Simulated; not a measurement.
# Nb3Si: the cost of one run

Program: an electronic-structure code. Level of theory: DFT r2SCAN, scalar-relativistic, plane waves, PAW. These are calculated values, not measurements.

**1. The structure to begin with**

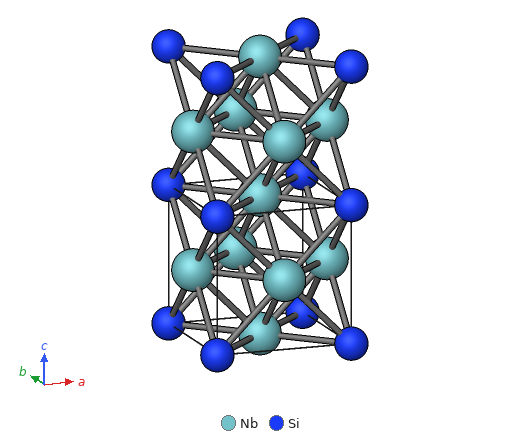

The starting structure, seen slightly off an axis (niobium teal, silicon blue). 1×1×2 cells are drawn. Atoms on the faces are drawn again on the opposite ones.

As a file:

```cif
data_structure
_symmetry_space_group_name_H-M 'Pm-3m'
_symmetry_Int_Tables_number 221
_cell_length_a 4.2200
_cell_length_b 4.2200
_cell_length_c 4.2200
_cell_angle_alpha 90.000
_cell_angle_beta 90.000
_cell_angle_gamma 90.000
_cell_volume 75.15
loop_
_atom_site_label
_atom_site_type_symbol
_atom_site_symmetry_multiplicity
_atom_site_Wyckoff_symbol
_atom_site_fract_x
_atom_site_fract_y
_atom_site_fract_z
_atom_site_occupancy
Nb1 Nb 3 c 0.00000 0.50000 0.50000 1
Si1 Si 1 a 0.00000 0.00000 0.00000 1
```

Source of the structure: the Crystallography Open Database.

(A quick probe on a coarse mesh, which set the mesh and smearing, is not shown.)

**3. Coarse relaxation**

input.yaml reads:

```yaml
crystal:
  lattice:
    - [4.22, 0.0, 0.0]
    - [0.0, 4.22, 0.0]
    - [0.0, 0.0, 4.22]
  atoms:
    - { symbol: Nb, position: [0.0, 0.5, 0.5] }
    - { symbol: Nb, position: [0.5, 0.0, 0.5] }
    - { symbol: Nb, position: [0.5, 0.5, 0.0] }
    - { symbol: Si, position: [0.0, 0.0, 0.0] }
basis:
  ecutwfc: 500
kpoints:
  mp_grid: { grid: [6, 6, 6] }
hamiltonian:
  xc: r2scan
scf:
  occupations: { method: gaussian, width: 0.1 }
output:
  forces: true
  stress: true
  eigenvalues: true
relax:
  adjacent_minimum: "off"
  f_tol: 0.05
  max_steps: 80
  cell: { stress_tol: 0.5 }
```

On the command line:

```
dft run input.yaml --threads 1 --pin off --max-ram 2560MiB --backend cpu --events-out ev --progress --plain --runs-dir out
```

Q: Estimate wall time and peak memory on 1 thread of Arm Neoverse V1, shared host.

About 27 s, with a peak of 0.5 GiB.
